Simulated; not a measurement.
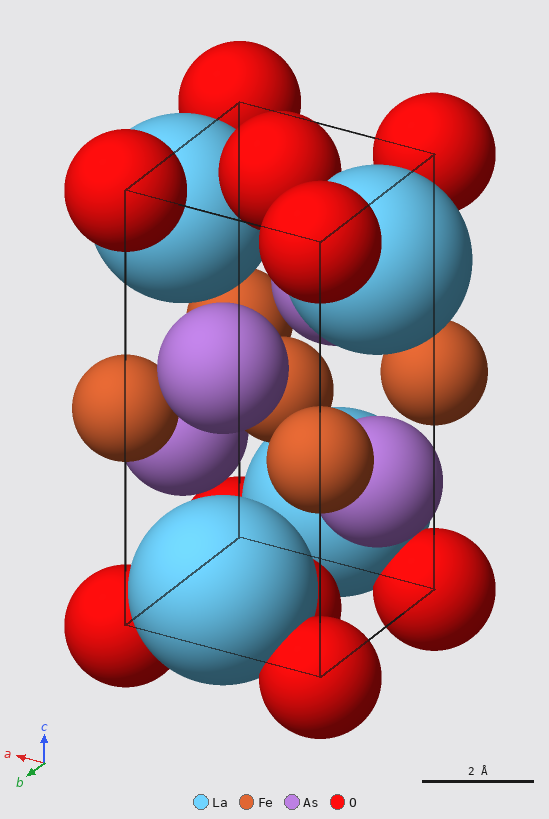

Shown here is a space-filling view of the crystal, taken from a general direction. The edges of the conventional unit cell are marked. Cell: a = 4.076 Å, b = 4.076 Å, c = 8.828 Å, α = 90.00°, β = 90.00°, γ = 90.00°.

Caption:

The structure is one of LaFeAsO. The lattice is primitive tetragonal and the space group P4/nmm (No. 129). Counting shared atoms by their share gives 2 La, 2 Fe, 2 As, 2 O, or 8 atoms. The coordination shell of La holds four As and four O (about 3.4 Å to As, 2.4 Å to O). About every Fe there are four As in a tetrahedral arrangement at about 2.4 Å. Each As atom has four La and four Fe (about 3.4 Å to La, 2.4 Å to Fe) around it. O is linked to four La in a distorted tetrahedral arrangement at about 2.4 Å. Some metal-metal contacts may not be counted.

Provenance: a structure as deposited in the Crystallography Open Database, scaled to 103.0 % of the listed volume; not relaxed. A calculation with the program used it as input.

Run time: the run behind this (8 atoms in its input) took 11 min of wall time on one thread (processor not recorded). The program was a development build.
